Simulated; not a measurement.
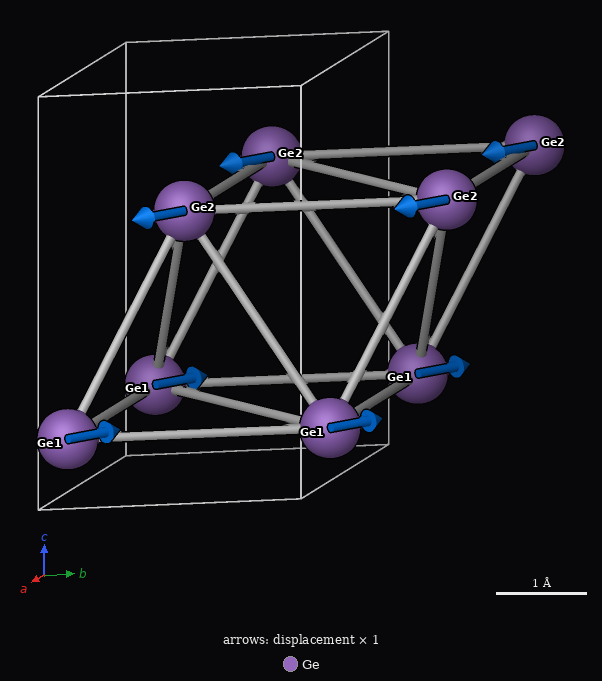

This is a relaxation of crystalline Ge (set up in Cmcm). The starting structure is drawn; blue arrows show the displacements (the part carried along by the change of the cell is left out), at their true length.

The picture is a ball-and-stick view of the cell of the calculation, repeated 2 × 2 × 1 with one cell outlined, seen slightly off an axis.

Computed with DFT PBE+D3(BJ), scalar-relativistic, plane waves, PAW.

The input:
```yaml
crystal:
  lattice:
    - [1.488052925, -2.59468961, 0.0]
    - [1.488052925, 2.59468961, 0.0]
    - [0.0, 0.0, 4.72759579]
  atoms:
    - { symbol: Ge, position: [0.66655337, 0.33344663, 0.25] }
    - { symbol: Ge, position: [0.33344663, 0.66655337, 0.75] }
basis:
  ecutwfc: 420
kpoints:
  mp_grid: { grid: [16, 16, 10] }
hamiltonian:
  xc: pbe
  dispersion: d3bj
scf:
  occupations: { method: gaussian, width: 0.1 }
output:
  forces: true
  stress: true
  eigenvalues: true
relax:
  adjacent_minimum: "off"
  f_tol: 0.005
  max_steps: 80
  cell: { stress_tol: 0.05 }
```

Run as
```bash
dft run input.yaml --threads 1 --pin off --max-ram 2560MiB --backend cpu --events-out ev --progress --plain --runs-dir out
```

Question: What did the optimiser do to the structure, and how much energy did it gain?

Answer: The energy falls by 90.8 meV per atom in 14 accepted moves (18 points after the start). The largest force component goes from 0.008 to under 0.0001 eV/Å. Pressure: 0.99 GPa at the start and −0.01 GPa at the end. The line search rejected the trial steps at points 4, 12 of the run, counted from 0. The SCF was repeated twice at an unchanged geometry on a basis and grid sized afresh for the cell, which shifted the energy by 1.4 meV per atom at most. The largest moves relative to the cell, 0.80 Å, are those of Ge1 and Ge2. Ge1 goes along [−1 1 0]. Cell: a = b 2.991 → 2.816 Å (−5.9 %), c 4.728 → 5.308 Å (+12.3 %), γ 120.3° → 118.0°. Volume +1.8 %. Some distances before and after: Ge1–Ge2 2.924 → 3.869 Å, Ge1–Ge2 (another image) 2.928 → 2.654 Å, Ge1–Ge1 2.991 → 2.816 Å, Ge1–Ge1 (another image) 2.976 → 2.899 Å. The space group (tolerance 0.01 Å) goes from Cmcm (No. 63) to Cmmm (No. 65). The run took 3.7 min on 1 thread of Arm Neoverse V2, with other jobs on the host, peak memory 0.52 GiB.
